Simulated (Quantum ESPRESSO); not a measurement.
**Energy of BaTiO3 along an even scaling of the cell**

System: BaTiO3 (5 atoms in the cell).
Method: Kohn-Sham DFT of a periodic cell, LDA, GBRV 1.5 LDA, no spin polarisation (Quantum ESPRESSO 7.5).

The 7 runs differ only in the geometry, by an even scaling of the cell at fixed fractional positions. The structure derives from an entry of the Crystallography Open Database.

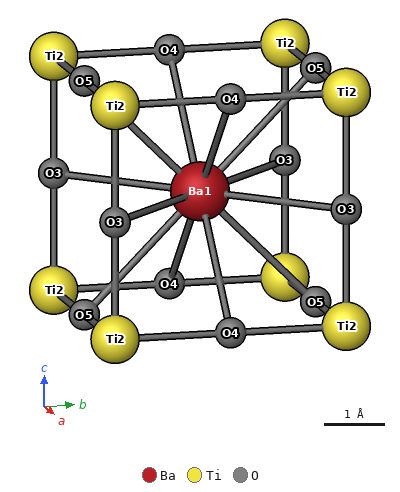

Figure 1. The structure of run 4 (ball-and-stick view of the cell of the calculation, seen slightly off an axis; atoms are numbered from 1 in the order of the input).

## Input of run 4
```
&CONTROL
  calculation = 'scf'
  prefix = 'pwscf'
  outdir = './tmp'
  pseudo_dir = './pseudo'
  tstress = .true.
  disk_io = 'nowf'
/
&SYSTEM
  ibrav = 0
  nat = 5
  ntyp = 3
  ecutwfc = 45
  ecutrho = 360
  nbnd = 28
  occupations = 'smearing'
  smearing = 'fd'
  degauss = 0.00367493
/
&ELECTRONS
  conv_thr = 1d-09
  electron_maxstep = 120
  mixing_beta = 0.5
/
ATOMIC_SPECIES
Ba   137.3270 ba_lda_v1.uspp.F.UPF
Ti    47.8670 ti_lda_v1.4.uspp.F.UPF
O     15.9990 o_lda_v1.2.uspp.F.UPF
CELL_PARAMETERS angstrom
   4.0060000000    0.0000000000    0.0000000000
   0.0000000000    4.0060000000    0.0000000000
   0.0000000000    0.0000000000    4.0060000000
ATOMIC_POSITIONS crystal
Ba     0.5000000000    0.5000000000    0.5000000000
Ti     0.0000000000    0.0000000000    0.0000000000
O      0.0000000000    0.0000000000    0.5000000000
O      0.0000000000    0.5000000000    0.0000000000
O      0.5000000000    0.0000000000    0.0000000000
K_POINTS automatic
7 7 7 0 0 0
```

Command:
```bash
OMP_NUM_THREADS=1 mpirun -n 2 pw.x -nk 2 -in pw.in > pw.out
```

Run 5 differs from it as follows:
```diff
-   4.0060000000    0.0000000000    0.0000000000
-   0.0000000000    4.0060000000    0.0000000000
-   0.0000000000    0.0000000000    4.0060000000
+   4.0325305745    0.0000000000    0.0000000000
+   0.0000000000    4.0325305745    0.0000000000
+   0.0000000000    0.0000000000    4.0325305745
```

## Results, with one run withheld

| run | volume per atom (Å³) | free energy per atom, from the lowest run given (meV) | pressure (GPa) | gap on the mesh (eV) |
| --- | --- | --- | --- | --- |
| 1 | 12.086 | 1.98 | 3.22 | 1.88 |
| 2 | 12.343 | 0.00 | −1.01 | 1.85 |
| 3 | 12.601 | 4.45 | −4.78 | 1.81 |
| 4 | 12.858 | 14.61 | −8.13 | 1.77 |
| 5 | 13.115 | ? | ? | ? |
| 6 | 13.372 | 49.65 | −13.76 | 1.69 |
| 7 | 13.629 | 73.47 | −16.11 | 1.65 |

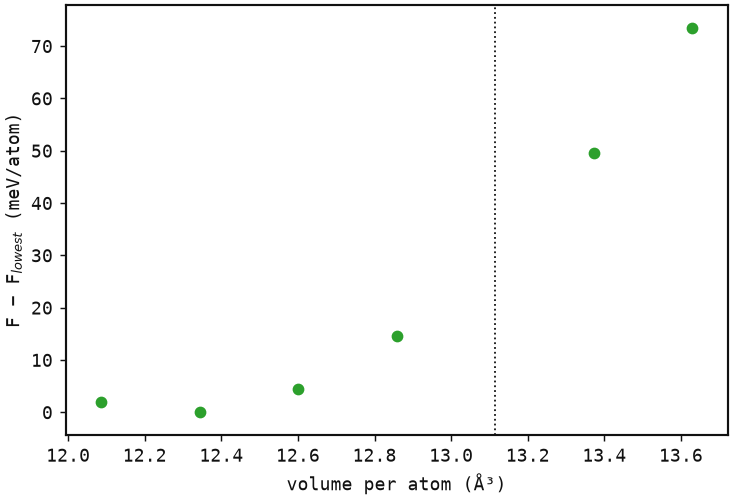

Figure 2. Free energy per atom of the runs given; the dotted line marks run 5.

Fit the runs given and predict run 5.

A cubic polynomial in V^(−2/3) (the Birch–Murnaghan form), fitted to the 6 runs given, misses them by under 0.01 meV per atom. With x = V^(−2/3) − 0.18279 Å⁻², it reads F = 11.669 − 4722.3 x + 4.6857e+05 x² + 6.7304e+05 x³ (meV per atom). At run 5 it gives 29.86 meV per atom, and the run itself gives 29.89. The slope of the fit gives a pressure −dF/dV of −10.97 GPa there, and the run prints −11.10 GPa. The two needn't agree exactly: the fit is approximate, and the printed stress carries an error of its own. The fit has its minimum at 12.290 Å³ per atom, where V d²F/dV² gives 196 GPa: the bulk modulus at this level, since symmetry fixes the shape and the positions. The gap on the mesh goes, without turning, from 1.88 eV in run 1 to 1.65 eV in run 7; run 5 has 1.73 eV. These are gaps of this functional on this mesh, which can miss the band edges; they aren't the measured gap.

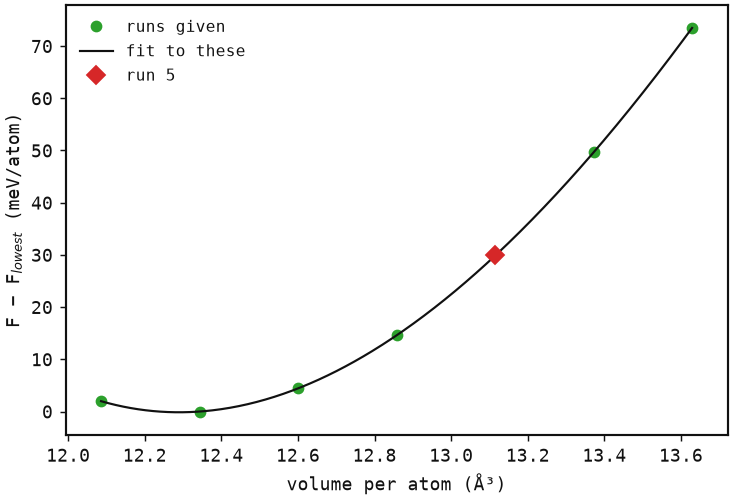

Figure 3. The fit and the withheld run.

## Some lines of the output (run 5)
```
[...]
     total energy              =    -286.88510832 Ry
     total energy              =    -286.54688206 Ry
     total energy              =    -287.19966735 Ry
     total energy              =    -287.19172069 Ry
     total energy              =    -287.19776617 Ry
     total energy              =    -287.19785002 Ry
     total energy              =    -287.19784767 Ry
     total energy              =    -287.19785020 Ry
     total energy              =    -287.19785042 Ry
     the Fermi energy is    10.5326 ev
!    total energy              =    -287.19785042 Ry
     The total energy is F=E-TS. E is the sum of the following terms:
     Computing stress (Cartesian axis) and pressure
          total   stress  (Ry/bohr**3)                   (kbar)     P=     -110.97
```

Notes on the run: negative rho.

Cost: 7 timed runs behind this (LDA single point; inputs of 5 atoms) took 14 to 21 s of wall time each (median 17 s), on 2 MPI ranks of Arm Neoverse V2. The hosts were shared with other jobs, which can slow a run.
